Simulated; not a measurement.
System: BaHI, space group P4/nmm, 6 atoms in the cell, relaxed with r2SCAN.

```xyz
6
Lattice="4.7398 0.0000 0.0000 0.0000 4.7398 0.0000 0.0000 0.0000 7.8238" Properties=species:S:1:pos:R:3 pbc="T T T"
Ba    0.0000    2.3699    1.3466
Ba    2.3699    0.0000    6.4772
H     0.0000    0.0000    0.0000
H     2.3699    2.3699    0.0000
I     0.0000    2.3699    5.1665
I     2.3699    0.0000    2.6573
```

Computed with an electronic-structure code: PBE, built-in PAW set, no spin polarisation, no spin-orbit coupling, 6×6×4 k mesh, 420 eV cutoff.

Predict the main features of the density of states.

There is a gap; over the k points computed it is 2.77 eV (direct to within 0.02 eV). Within the window shown, the tallest peak of the filled states lies 1.6 eV under the valence-band top, at about 9 states per eV and cell.

Spin-orbit coupling is left out, which matters for I. LDA, GGA and most meta-GGA functionals understate gaps.

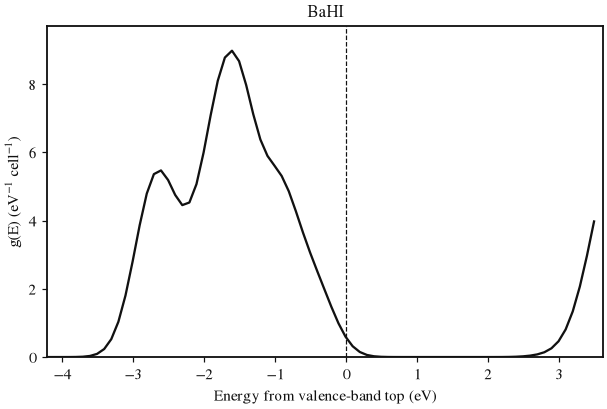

Density of states. Energies are counted from the top of the valence band. The DOS curve is built from the levels of the k mesh with Gaussians 0.55 eV wide, which also blur the band edges; ripples of that width can come from the mesh.

Cost: the PBE band structure behind this (6 atoms in its input) took 9.2 s of wall time on 2 threads of AMD EPYC 7R13 (Zen 3). The command was `dft run input.yaml --threads 2 --pin off --max-ram 20275MiB --backend cpu --events-out ev --progress --plain --runs-dir out`. The host was shared with other jobs. The program was a development build.
